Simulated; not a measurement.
**Phonon calculation, with input and output: AlCu₃ (part 1 of 2)**

The run: phonon calculation of AlCu₃ (8 atoms in the cell). Method and program: DFT PBEsol, scalar-relativistic, plane waves, PAW, no spin polarisation.

The structure derives from a Materials Project entry. It belongs to a series of runs on one base structure; here: phonon dispersion, density of states and thermodynamics. Figures and captions count atoms from 1; the log counts them from 0 in places.

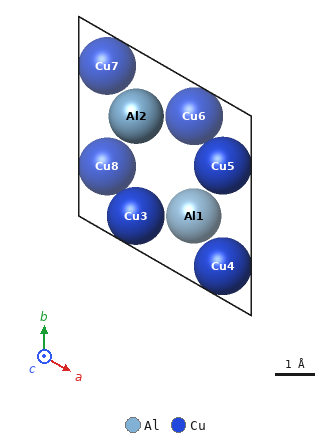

Fig. 1: The structure (spheres-only view of the cell of the calculation, along the c axis; atoms are numbered from 1 in the order of the input). An atom can appear more than once, as a periodic image.

### Key numbers

| quantity | value |
| --- | --- |
| outcome | converged |
| space group (tolerance 0.01 Å) | P6₃/mmc (194) |
| electrons treated | 120 |
| free energy | −40583.4305 eV |
| Fermi energy | 15.427 eV |
| gap on the k-point mesh | none (metallic) |
| hardware | 4 threads of Arm Neoverse V1, 24 GiB of memory available, shared host |
| wall time | 65 min (CPU time 4.2 h) |
| peak memory | 8.1 GiB |

Results are sensitive to the k-point mesh. Notes on the run: the eigensolver left some states unconverged.

### Input
```yaml
crystal:
  lattice:
    - [5.1446000716, 0.0, 0.0]
    - [-2.5723000358, 4.4553543543, 0.0]
    - [0.0, 0.0, 4.1761331305]
  atoms:
    - { symbol: Al, position: [0.6666666667, 0.3333333333, 0.25] }
    - { symbol: Al, position: [0.3333333333, 0.6666666667, 0.75] }
    - { symbol: Cu, position: [0.3305652764, 0.1652826382, 0.75] }
    - { symbol: Cu, position: [0.8347173618, 0.1652826382, 0.75] }
    - { symbol: Cu, position: [0.8347173618, 0.6694347236, 0.75] }
    - { symbol: Cu, position: [0.6694347236, 0.8347173618, 0.25] }
    - { symbol: Cu, position: [0.1652826382, 0.8347173618, 0.25] }
    - { symbol: Cu, position: [0.1652826382, 0.3305652764, 0.25] }
basis:
  ecutwfc: 420
kpoints:
  mp_grid: { grid: [12, 12, 8] }
hamiltonian:
  xc: pbesol
scf:
  occupations: { method: fermi_dirac, width: 0.15 }
output:
  eigenvalues: true
phonons:
  method: dfpt
  eigenvectors: true
  qmesh: [2, 2, 4]
  temperatures: { t_max: 1000, t_step: 100 }
  qpath:
    path:
      - [[0.0, 0.0, 0.0], [0.5, 0.0, 0.0], [0.33333333, 0.33333333, 0.0], [0.0, 0.0, 0.0], [0.0, 0.0, 0.5], [0.5, 0.0, 0.5], [0.33333333, 0.33333333, 0.5], [0.0, 0.0, 0.5]]
      - [[0.5, 0.0, 0.5], [0.5, 0.0, 0.0]]
      - [[0.33333333, 0.33333333, 0.5], [0.33333333, 0.33333333, 0.0]]
    npoints: 8
```

Command:
```bash
dft run input.yaml --threads 4 --pin off --max-ram 12288MiB --backend cpu --events-out ev --progress --plain --runs-dir out
```

### Output
```
Warning: phonons: the dynamical matrix that this run interpolates holds no multipole term above the dipole-dipole one, and a site of this crystal is no centre of inversion, so its interpolated transverse optical and acoustic branches and sound speeds can stay off near Gamma, and the density of states and the thermodynamics with them. What a run solves at a wave vector of phonons.qpoints, Gamma apart, where the deck admits one, is free of this, and under fd what a larger phonons.supercell samples
band count auto-derived: 73 (N_el = 120.0; filled up to band 60; 72 by the electrons, moments and atoms)
Engine: dft, aarch64-unknown-linux-gnu
Pseudopotentials: kind: paw
Pseudopotential: Al, paw, valence charge 3, recommended cutoff 420 eV (normal), Al.paw
Pseudopotential: Cu, paw, valence charge 19, recommended cutoff 420 eV (normal), Cu.paw
Functional definition: PBEsol
  exchange = pbesol_x
  correlation = pbesol_c
Crystal: 8 atoms, lattice volume = 95.721 Å³
Basis set: ecut = 420 eV, 1867 PW (Γ), exchange–correlation on 72×72×60 points (8 copies of the dense FFT grid, shifted against one another)
Bands: 73, of which v1, the nominal top of the filled ones, is band 60 counted from 1 (59 counted from 0)
Symmetry: 24 space group operations
k-points: 95 of 1152
Non-local potential: Al, projectors of the file, l = 0: 2, l = 1: 2, l = 2: 1
Non-local potential: Cu, projectors of the file, l = 0: 3, l = 1: 2, l = 2: 3, l = 3: 1
PAW form: soft (Blöchl's): semilocal exchange-correlation on the pseudo side does not see the compensation charge
PAW frozen core: Al, regenerated for the run's functional, and the local potential with it (the file was generated under x = pbe(κ = 0.804, μ = 0.2195149727645171), c = pbe(β = 0.06672455060314922))
PAW frozen core: Cu, regenerated for the run's functional, and the local potential with it (the file was generated under x = pbe(κ = 0.804, μ = 0.2195149727645171), c = pbe(β = 0.06672455060314922))
PAW one-centre angular grid: Al, 110 points (default); XC on 64 Gauss nodes
PAW one-centre angular grid: Cu, 590 points (default); XC on 64 Gauss nodes
Initial density: superposition of atomic densities (neutral atoms: chi_scale 0, normalization atom), corrected by the library's trained network
Initial wavefunctions: pseudopotential atomic-orbital guess
Functional: x = pbesol(κ = 0.804, μ = 0.12345679012345678), c = pbesol(β = 0.046)
SCF iter   1: F=—  HF=-40583.459023 eV  |F-HF|=—  |Δ(HF+E_count)|=         —  Δρ=1.56e-2  dr2=1.18e-1  ethr=1.77e-3  ⟨swp⟩=5.3  Hψ=25192  notcnv=0  defer=53
preconditioner: auto → Kerker (q_TF=auto, 2.833 Å⁻¹)  [metal: Δε(μ)=0.007 eV  Ē_g=9.165 eV  σ=0.150 eV  W_gap=0.01  n_scr=32 (ndim 8)  ℏωp=32.2 eV  f_vac=0.000  D(μ)=2.54/eV (n_scr^D=20)]
SCF iter   2: F=—  HF=-40583.432339 eV  |F-HF|=—  |Δ(HF+E_count)|=   2.67e-2  Δρ=1.45e-3  dr2=1.53e-3  ethr=9.82e-5  ⟨swp⟩=2.0  Hψ=11684  notcnv=0  defer=113
SCF iter   3: F=—  HF=-40583.431148 eV  |F-HF|=—  |Δ(HF+E_count)|=   1.19e-3  Δρ=1.69e-3  dr2=1.74e-3  ethr=1.27e-6  ⟨swp⟩=2.0  Hψ=11759  notcnv=0  defer=113
SCF iter   4: F=—  HF=-40583.430600 eV  |F-HF|=—  |Δ(HF+E_count)|=   5.48e-4  Δρ=5.25e-4  dr2=2.23e-4  ethr=1.27e-6  ⟨swp⟩=2.6  Hψ=9793  notcnv=0  defer=113
SCF iter   5: F=—  HF=-40583.430545 eV  |F-HF|=—  |Δ(HF+E_count)|=   5.48e-5  Δρ=1.36e-4  dr2=2.88e-5  ethr=1.86e-7  ⟨swp⟩=2.1  Hψ=9274  notcnv=0  defer=113
SCF iter   6: F=—  HF=-40583.430530 eV  |F-HF|=—  |Δ(HF+E_count)|=   1.49e-5  Δρ=2.87e-5  dr2=1.77e-6  ethr=2.40e-8  ⟨swp⟩=2.0  Hψ=10030  notcnv=0  defer=113
SCF iter   7: F=—  HF=-40583.430525 eV  |F-HF|=—  |Δ(HF+E_count)|=   4.60e-6  Δρ=5.48e-6  dr2=3.31e-8  ethr=1.47e-9  ⟨swp⟩=2.0  Hψ=10171  notcnv=0  defer=113
SCF iter   8: F=—  HF=-40583.430525 eV  |F-HF|=—  |Δ(HF+E_count)|=   1.23e-8  Δρ=1.20e-6  dr2=1.10e-9  ethr=2.75e-11  ⟨swp⟩=2.0  Hψ=10191  notcnv=0  defer=113
SCF iter   9: F=—  HF=-40583.430525 eV  |F-HF|=—  |Δ(HF+E_count)|=  2.98e-10  Δρ=2.17e-7  dr2=3.08e-11  ethr=1.00e-12  ⟨swp⟩=1.7  Hψ=7499  notcnv=0  defer=113
SCF iter  10: F=-40583.430525 eV  HF=-40583.430525 eV  |F-HF|=1.46e-11  |Δ(HF+E_count)|=    0.00e0  Δρ=3.33e-8  dr2=8.43e-13  ethr=1.00e-12  ⟨swp⟩=9.5  Hψ=33514  notcnv=0
SCF 1 converged in 10 iterations: F = -40583.430525 eV  dr2 = 8.43e-13
  greatest PAW one-centre occupation: 1.000 electrons in one spin orbital (limit 2), on the Cu atom at site 7 (counted from 0), in its partial waves of l = 0
Initial density: read from a saved state, or passed on in memory by an earlier SCF of this step, an earlier step, the calling program or the single point that the run made first
iter 1 solved again at ethr=2.66e-8 eV; its pass at ethr=3.10e-3 eV (dr2=3.19e-5 eV) is discarded
SCF iter   1: F=—  HF=-40583.430532 eV  |F-HF|=—  |Δ(HF+E_count)|=         —  Δρ=7.56e-8  dr2=3.80e-12  ethr=2.66e-8  ⟨swp⟩=3.0  Hψ=42370  notcnv=0
eigensolver tolerance schedule: the retry pair's looser diagonalisation over-reported the residual by 8406489.33 of it (diagonalisation noise at an unbounded share of the residual, at the tolerance the schedule requests for it); recorded, not acted on — ethr = c·dr2/N_el stays at c = 1.0e-1
preconditioner: auto → Kerker (q_TF=auto, 2.833 Å⁻¹)  [metal: Δε(μ)=0.004 eV  Ē_g=9.228 eV  σ=0.150 eV  W_gap=0.01  n_scr=32 (ndim 8)  ℏωp=32.2 eV  f_vac=0.001  D(μ)=2.51/eV (n_scr^D=20)]
SCF iter   2: F=—  HF=-40583.430525 eV  |F-HF|=—  |Δ(HF+E_count)|=   7.08e-6  Δρ=5.37e-8  dr2=2.25e-12  ethr=1.00e-12  ⟨swp⟩=3.0  Hψ=16839  notcnv=0
iter 3 did not close the SCF: its close was put off for the readings that it lacked (scf_convergence_deferred on its scf_iter line)
SCF iter   3: F=-40583.430525 eV  HF=-40583.430525 eV  |F-HF|=0.00e0  |Δ(HF+E_count)|=  7.28e-12  Δρ=3.28e-8  dr2=9.76e-13  ethr=1.00e-12  ⟨swp⟩=1.0  Hψ=6935  notcnv=0
iter 4 did not close the SCF: its close was put off for the readings that it lacked (scf_convergence_deferred on its scf_iter line)
SCF iter   4: F=-40583.430525 eV  HF=-40583.430525 eV  |F-HF|=1.46e-11  |Δ(HF+E_count)|=  7.28e-12  Δρ=1.68e-8  dr2=2.29e-13  ethr=1.00e-12  ⟨swp⟩=1.0  Hψ=6935  notcnv=0
iter 5 did not close the SCF: its close was put off for the readings that it lacked (scf_convergence_deferred on its scf_iter line)
SCF iter   5: F=-40583.430525 eV  HF=-40583.430525 eV  |F-HF|=0.00e0  |Δ(HF+E_count)|=  7.28e-12  Δρ=4.41e-9  dr2=1.96e-14  ethr=1.00e-12  ⟨swp⟩=1.0  Hψ=6935  notcnv=0
iter 6 did not close the SCF: its close was put off for the readings that it lacked (scf_convergence_deferred on its scf_iter line)
SCF iter   6: F=-40583.430525 eV  HF=-40583.430525 eV  |F-HF|=7.28e-12  |Δ(HF+E_count)|=  7.28e-12  Δρ=1.22e-9  dr2=1.13e-15  ethr=1.00e-12  ⟨swp⟩=1.0  Hψ=6935  notcnv=0
SCF iter   7: F=-40583.430525 eV  HF=-40583.430525 eV  |F-HF|=7.28e-12  |Δ(HF+E_count)|=  1.46e-11  Δρ=4.65e-10  dr2=1.95e-16  ethr=1.00e-12  ⟨swp⟩=1.1  Hψ=14396  notcnv=0
SCF 2 converged in 7 iterations: F = -40583.430525 eV  dr2 = 1.95e-16
  greatest PAW one-centre occupation: 1.000 electrons in one spin orbital (limit 2), on the Cu atom at site 5 (counted from 0), in its partial waves of l = 0
phonons: the bands overlap, so this run is a metal and interpolates without the dipole-dipole term. If the crystal is really an insulator or semiconductor, its LO-TO splitting is missing
NSCF: frozen V_eff on 95 k-points
WARN: eigensolver did not converge (k=3): 1 band(s) unlocked after 20 sweeps at ethr=2.77e-12 eV (storage-precision floor; scheduled 1.00e-12 eV) (lowest unlocked band 72, counted from 0; max residual 7.05e-6 eV among the unlocked bands, 7.05e-6 eV over every band; other slots of this pass that fall short are told together in one closing line; warning suppressed until the next SCF loop or pass starts)
WARN: eigensolver did not converge in 5 slots of this pass, the one above among them; of largest residual over every band (k=38): 1 band(s) unlocked (lowest unlocked band 72, counted from 0; max residual 1.98e-5 eV among the unlocked bands, 1.98e-5 eV over every band); of lowest unlocked band (k=3): band 72
NSCF: frozen V_eff on 370 k-points
DFPT response loops at q = (0, 0, 0) (fractional): preconditioner auto → Kerker (q_TF=auto, 2.833 Å⁻¹) (partly filled bands, converged f_vac=0.001); β = 1.00, the filter's whole step (`scf.mixing.beta` (0.50) is not read by the response loops under this deck's `scf.mixing.preconditioner`; to damp them name `kerker` or `kerker_dos`, under which they read `scf.mixing.beta`, and type it under 1.00, their step now; both keys bind the ground state too); Broyden in place of MSR1
NSCF: frozen V_eff on 1184 k-points
DFPT response loops at q = (0, 0, 0.25) (fractional): mixed as the last ones told, above
NSCF: frozen V_eff on 740 k-points
DFPT response loops at q = (0, 0, -0.5) (fractional): mixed as the last ones told, above
NSCF: frozen V_eff on 740 k-points
DFPT response loops at q = (0, -0.5, 0) (fractional): mixed as the last ones told, above
NSCF: frozen V_eff on 1184 k-points
DFPT response loops at q = (0, -0.5, 0.25) (fractional): mixed as the last ones told, above
NSCF: frozen V_eff on 740 k-points
DFPT response loops at q = (0, -0.5, -0.5) (fractional): mixed as the last ones told, above
SCF converged after 10 iterations
Free energy (F): -40583.430525 eV
Harris-Foulkes:  -40583.430525 eV  (|F-HF|=1.46e-11)
Internal energy: -40583.247314 eV  (E = F + TS)
E sigma→0 (E₀):  -40583.338920 eV
Entropy (-TS):   -0.183211 eV (-22.901 meV/atom)
Fermi energy:    15.426527 eV
--- Per-component energies (eV) ---
  E_band       = -2304.491295
  E_kinetic    = 1852.910980
  E_local      = -27940.515139  (includes V_loc(G=0)·N_el)
  E_nonlocal   = 2358.687320
  E_hartree    = 12434.699803
  E_xc         = -618.522612
  E_vxc        = -758.025301  (∫ρ·V_xc dr)
  E_paw        = -10658.232962  (= ΣΔE_a)
  E_vpaw       = -2686.950320  (= ΣTr[D̂ρ^β])
  E_aug_tail   = 0.001531  (compensation charges beyond the density's cutoff)
  E_ewald      = -18013.551726
  E_core_change = 1.275491  (= ΣΔE_core)
  E_smearing   = -0.183211  (= −TS)
  E_closure    = -0.000000  (closes the sum)
  Σ components = -40583.430525   (vs F -40583.430525, Δ=0.00e0)
--- Band table (eV; the first three rows and the last of 95) ---
```
